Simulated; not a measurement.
System: YOF, space group P4/nmm, 6 atoms in the cell, relaxed with r2SCAN.

```xyz
6
Lattice="3.8331 0.0000 0.0000 0.0000 3.8331 0.0000 0.0000 0.0000 5.4501" Properties=species:S:1:pos:R:3 pbc="T T T"
Y     1.9166    0.0000    3.8768
Y     0.0000    1.9166    1.5733
O     0.0000    0.0000    2.7251
O     1.9166    1.9166    2.7251
F     1.9166    1.9166    0.0000
F     0.0000    0.0000    0.0000
```

Computed with an electronic-structure code: PBE, built-in PAW set, no spin polarisation, no spin-orbit coupling, 6×6×6 k mesh, 420 eV cutoff, Fermi-Dirac smearing of 0.02 eV.

What will the density of states look like?

There is a gap; over the k points computed it is 5.12 eV (indirect; the smallest direct gap on the k mesh is 5.36 eV). Within the window shown, the tallest peak of the filled states lies 4.1 eV under the valence-band top, at about 8 states per eV and cell.

LDA, GGA and most meta-GGA functionals understate gaps. The cell comes from a database of computed structures, and whether it is the stable form of this composition wasn't checked.

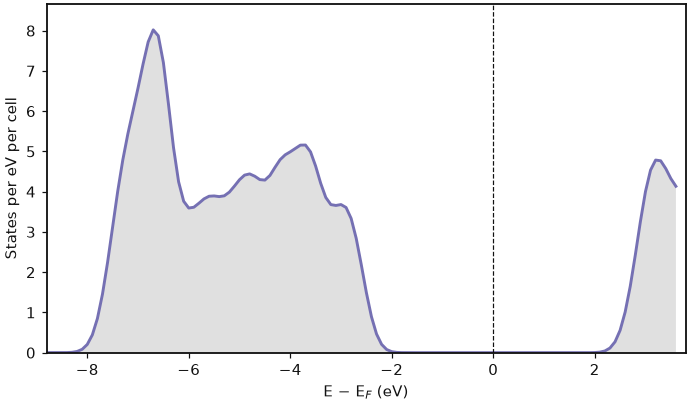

Density of states. Energies are counted from the Fermi level. The DOS curve is built from the levels of the k mesh with Gaussians 0.55 eV wide, which also blur the band edges; ripples of that width can come from the mesh.

Timing: the PBE band structure behind this (6 atoms in its input) took 3.1 s (wall time) on 4 threads of Arm Neoverse V1. Command: `dft run input.yaml --threads 4 --pin off --max-ram 5529MiB --backend cpu --events-out ev --progress --plain --runs-dir out`. The host was shared with other jobs. The program was a development build.
